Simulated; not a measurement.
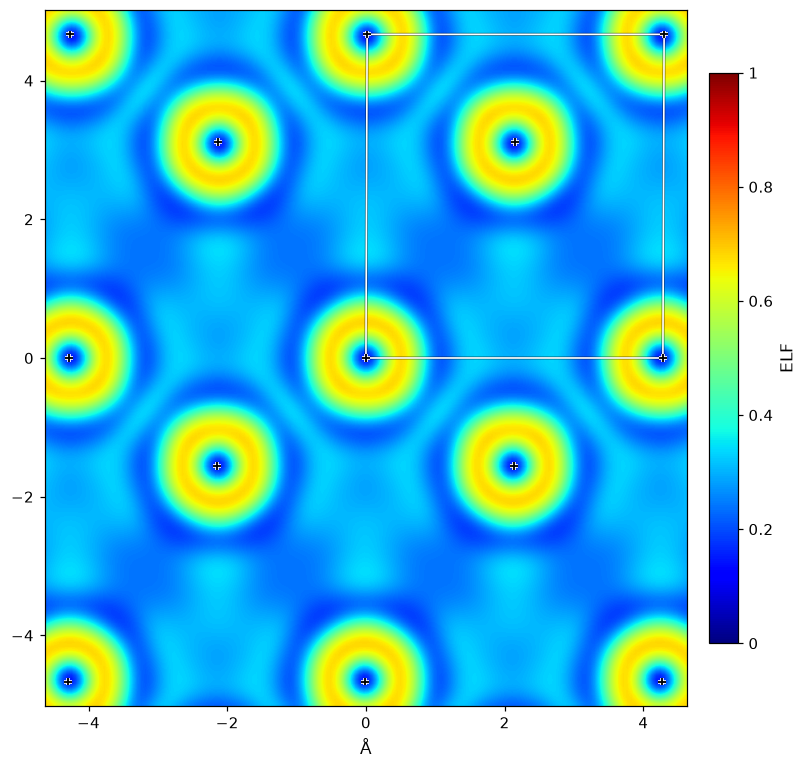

The electron localisation function on a plane through atoms (crosses mark nuclei in the plane).

The calculation used an electronic-structure code, DFT, PBEsol, PAW with the program's default frozen-core files, scalar-relativistic.

Candidates:
A. CdTe, a = 4.62 Å, b = 4.62 Å, c = 10.50 Å, α = 90.00°, β = 90.00°, γ = 120.00°. Space group P3₁21; a structure from a database of computed crystals, not necessarily the ambient phase; computed pressure about −3 GPa in this cell.
B. Ta, a = 4.72 Å, b = 4.72 Å, c = 2.80 Å, α = 90.00°, β = 90.00°, γ = 120.00°. Space group R-3m; changed on purpose from its base cell (equal xy, yz and zx shear strains of -2 %, PAW files); computed pressure about −4 GPa in this cell; computed without spin polarisation.
C. Ru, a = 2.69 Å, b = 2.71 Å, c = 4.28 Å, α = 90.57°, β = 90.21°, γ = 119.57°. Space group P-1; changed on purpose from its base cell (equal xy, yz and zx shear strains of +1 %, PAW files); computed pressure about −6 GPa in this cell; computed without spin polarisation.

### Which system is this?

Candidate C: Ru on the (110) plane of the conventional cell, which holds Ru. Ru–Ru (2.65 Å): the ELF is about 0.35 at the midpoint.

Timing: 3 timed runs behind this took 5.2 to 38 s of wall time each, on 1 to 2 threads of various Intel Xeon processors. Launch command of the longest: `dft run input.yaml --threads 2 --pin off --max-ram 8192MiB --backend cpu --events-out ev --progress --plain --runs-dir out`. The hosts were shared with other jobs. The program was a development build.
